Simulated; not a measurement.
# RbCl: a relaxation

Wanted: a converged relaxation for RbCl, and a check of what comes out. The structure is shown as the input types it.

Program: an electronic-structure code. Level of theory: Kohn-Sham DFT, with the functional, basis and potentials that each input names (as first typed). These are calculated values, not measurements.

**1. The system as given**

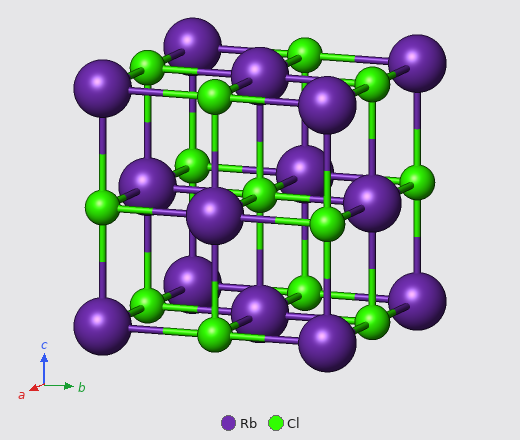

Start, viewed slightly off an axis; rubidium purple, chlorine green. Atoms on the faces are drawn again on the opposite ones. The cell drawn here is the conventional one.

As a file:

```cif
data_structure
_symmetry_space_group_name_H-M 'P 1'
_symmetry_Int_Tables_number 1
_cell_length_a 4.6301
_cell_length_b 4.6301
_cell_length_c 4.6301
_cell_angle_alpha 60.000
_cell_angle_beta 60.000
_cell_angle_gamma 60.000
_cell_volume 70.19
loop_
_atom_site_label
_atom_site_type_symbol
_atom_site_fract_x
_atom_site_fract_y
_atom_site_fract_z
_atom_site_occupancy
Rb1 Rb 0.00000 0.00000 0.00000 1
Cl1 Cl 0.50000 0.50000 0.50000 1
```

**2. The run**

File input.yaml:

```yaml
crystal:
  lattice:
    - [0.0, 3.274, 3.274]
    - [3.274, 0.0, 3.274]
    - [3.274, 3.274, 0.0]
  atoms:
    - { symbol: Rb, position: [0.0, 0.0, 0.0] }
    - { symbol: Cl, position: [0.5, 0.5, 0.5] }
kpoints:
  mp_grid: { grid: [6, 6, 6] }
scf:
  occupations: { method: fixed }
  max_iter: 100
hamiltonian:
  xc: pbesol
  pseudopotentials: { kind: paw }
  hubbard: { sites: [{ species: Cl, l: f, u_eff: 30.0 }] }
relax:
  f_tol: 0.002
  max_steps: 80
  cell: {}
output:
  forces: true
  stress: true
```

Started as:

```bash
> dft run input.yaml --threads 1 --pin off --max-ram 3072MiB --backend cpu --events-out ev --progress --plain --runs-dir out
```

Log:

```text
Error: inconsistent input (hamiltonian.hubbard.sites[].l, hamiltonian.hubbard.sites[].shell): the file of Cl doesn't list 4f, and it can't be added: PBE doesn't bind the shell 4f of the free atom, whose level lies at +1.14 eV. Type an atom or ion with it (hamiltonian.pseudopotentials.projection_atoms), take another file or name another shell
```

Wall time 0.19 s (1 thread of Arm Neoverse V1, shared host); peak memory 0.077 GiB.

**3. Reading the log**

The run ended at the input check. It says: «inconsistent input (hamiltonian.hubbard.sites[].l, hamiltonian.hubbard.sites[].shell): the file of Cl doesn't list 4f, and it can't be added: PBE doesn't bind the shell 4f of the free atom, whose level lies at +1.14 eV ...»

In the input, hamiltonian.hubbard.sites is [{species: Cl, l: f, u_eff: 30.0}]. There is no such shell to put a U on.

Remedy: delete hamiltonian.hubbard.sites.

**4. Again, with the input mended**

Level of this run: DFT, PBEsol, PAW with the program's default frozen-core files, scalar-relativistic; relaxation of cell and atoms.

Besides the cure, the input differs in kpoints.mp_grid, scf.occupations, scf.max_iter, output requests.

File input.yaml:

```yaml
crystal:
  lattice:
    - [0.0, 3.274, 3.274]
    - [3.274, 0.0, 3.274]
    - [3.274, 3.274, 0.0]
  atoms:
    - { symbol: Rb, position: [0.0, 0.0, 0.0] }
    - { symbol: Cl, position: [0.5, 0.5, 0.5] }
kpoints:
  mp_grid: { grid: [10, 10, 10] }
scf:
  occupations: { method: fermi_dirac, width: 0.1 }
hamiltonian:
  xc: pbesol
  pseudopotentials: { kind: paw }
relax:
  f_tol: 0.002
  max_steps: 80
  cell: {}
output:
  forces: true
  stress: true
  write_density: true
  write_potential: true
  elf: true
  volumetric_format: npy
```

Started as:

```bash
> dft run input.yaml --threads 1 --pin off --max-ram 3072MiB --backend cpu --events-out ev --progress --plain --runs-dir out
```

Excerpt of the output:

```text
[...]
Basis set: ecut = 420 eV, 1363 PW (Γ), exchange–correlation on 64×64×64 points (8 copies of the dense FFT grid, shifted against one another)
[...]
k-points: 47 of 1000
[...]
SCF iter   1: F=—  HF=-4281.684693 eV  |F-HF|=—  |Δ(HF+E_count)|=         —  Δρ=2.88e-3  dr2=9.25e-3  ethr=1.77e-3  ⟨swp⟩=8.0  Hψ=3947  notcnv=0
preconditioner: auto → none  [insulator: Δε(μ)=4.816 eV  Ē_g=13.665 eV  σ=0.100 eV  W_gap=1.00  n_scr=14 (ndim 8)  ℏωp=16.6 eV  f_vac=0.096  D(μ)=0.00/eV (n_scr^D=0)  ε∞_Penn≈2.5]
SCF iter   2: F=—  HF=-4281.682269 eV  |F-HF|=—  |Δ(HF+E_count)|=   2.42e-3  Δρ=9.43e-4  dr2=3.99e-4  ethr=5.78e-5  ⟨swp⟩=2.0  Hψ=1231  notcnv=0
[...]
relax step   1: F+E_penalty+E_count = -4281.68220273 eV  Δ(F+E_penalty+E_count) = +0.000e0 eV  max|allowed force component| = 4.010e-29 eV/Å  Δτ_max = 0.0000 Å  P = -0.036 GPa  Ω = 70.189 Å³  (6 SCF iters, dr2 threshold 1.00e-7 eV, accepted)
[...]
SCF iter   3: F=—  HF=-4281.682203 eV  |F-HF|=—  |Δ(HF+E_count)|=  1.86e-10  Δρ=2.02e-7  dr2=3.67e-11  ethr=1.00e-12  ⟨swp⟩=2.7  Hψ=916  notcnv=0
SCF iter   4: F=-4281.682203 eV  HF=-4281.682203 eV  |F-HF|=6.37e-12  |Δ(HF+E_count)|=  4.00e-11  Δρ=1.02e-7  dr2=1.19e-11  ethr=1.00e-12  ⟨swp⟩=7.5  Hψ=2987  notcnv=0
[...]
relax step   2: F+E_penalty+E_count = -4281.68220273 eV  Δ(F+E_penalty+E_count) = -1.382e-10 eV  max|allowed force component| = 4.168e-29 eV/Å  Δτ_max = 0.0000 Å  P = -0.036 GPa  Ω = 70.189 Å³  stress off target by 3.64e-2 GPa  SCF on the basis re-selected at 
[...]
SCF converged after 4 iterations
Free energy (F): -4281.682203 eV
[...]
E sigma→0 (E₀):  -4281.682203 eV
Fermi energy:    3.722816 eV
[...]
  P = ⅓ Tr σ = -0.0364 GPa (-0.364 kbar)
[...]
--- Relaxed structure (1 steps of the walk, 1 accepted, 1 SCFs on fresh bases) ---
[...]
```

It took 6.2 s on 1 thread of Arm Neoverse V1, shared host; peak memory 0.35 GiB.

The maps below are laid out on this run's own conventional cell (a, b, c = 6.548, 6.548, 6.548 Å).

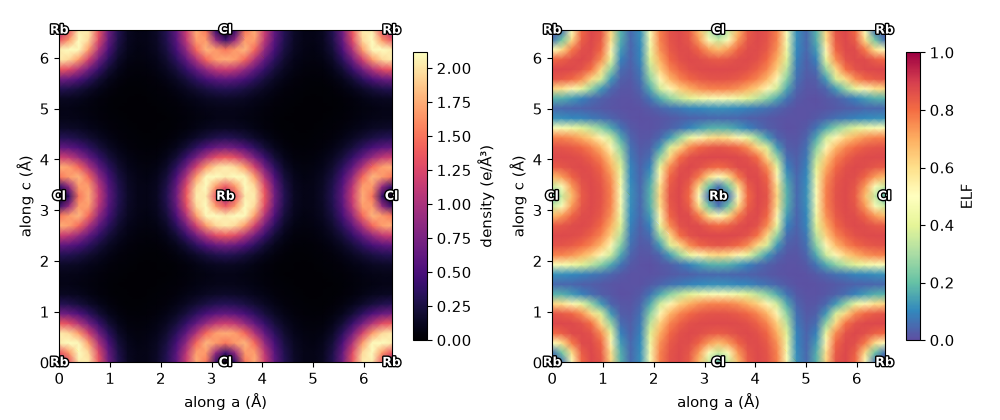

Density (left) and ELF (right) in a lattice plane of the grid's cell (edges 6.55 and 6.55 Å, at 0.000 of the third edge), which holds Rb and Cl. Only atoms in the plane are labelled. Both are smooth fields of the valence electrons: close to the nuclei they are not physical.

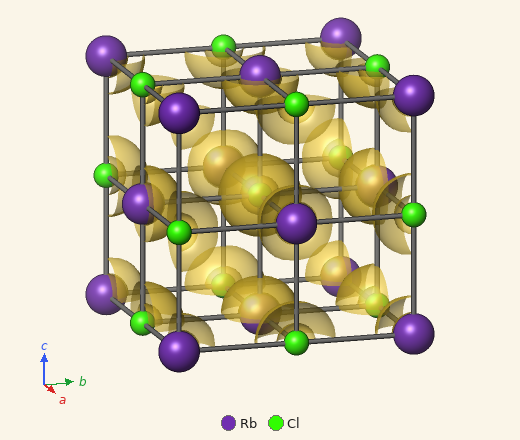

Surface of ELF = 0.81, drawn in one cell.

Outside the cores ELF peaks at 0.87 in the shell around Cl, 0.8 Å from Cl.

**5. Results**

```
                           quantity                 value
                          first try               refused
                              cause  U on a missing shell
                         second try             converged
energy (zero set by the potentials)         -4281.6822 eV
                           pressure             -0.04 GPa
                    gap on the mesh               4.89 eV
                      largest force            0.000 eV/Å
```

With the input mended the run converges.

The gaps are Kohn-Sham values of a semilocal functional, not quasiparticle or optical gaps. Such gaps usually fall short of the measured ones.
